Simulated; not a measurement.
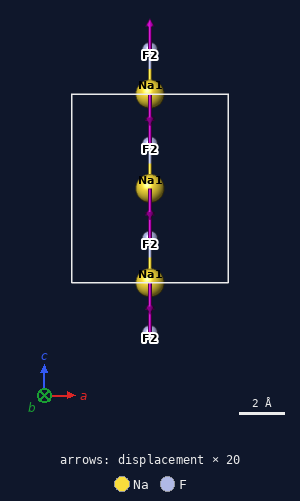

This is a relaxation of a wire of composition NaF. The starting structure is drawn; purple arrows show the displacements (the part carried along by the change of the cell is left out), 20 times their true length.

A ball-and-stick model of the 2 repeat of the cell, with the vacuum cut short, seen along the b axis.

Case: dimerised chain of atoms.

Computed with DFT PBE, scalar-relativistic, plane waves, PAW. Set-up: plane-wave cutoff 420 eV; k-point mesh 1 × 1 × 15; occupations gaussian; smearing width 0.05 eV; collinear spin; cell relaxed at fixed a, b, alpha, beta, gamma; force threshold 0.01 eV/Å; at most 45 steps.

Question: What happened in the run?

Answer: The largest moves relative to the structure's centre, 0.072 Å, are those of Na1 and F2. Largest moves by element: F 0.072 Å, Na 0.072 Å. Along the periodic axis the drawn cell goes c 8.459 → 8.253 Å (−2.4 %). Among the contacts that change: Na1–F2 2.263 → 2.064 Å, Na1–F2 (another image) 1.967 → 2.063 Å. Over 3 accepted moves (4 points after the start) the energy falls by 0.102 eV per cell of the calculation. Largest force component: 1.2 eV/Å at the start, 0.0024 eV/Å at the end. The SCF was repeated once at an unchanged geometry on a basis and grid sized afresh for the cell, which shifted the energy by 1.4 meV per cell of the calculation at most. The program noted that the starting moments weren't kept. The run took 15 s on 2 threads of Intel(R) Xeon(R) 6975P-C (Granite Rapids), with other jobs on the host, peak memory 0.56 GiB.
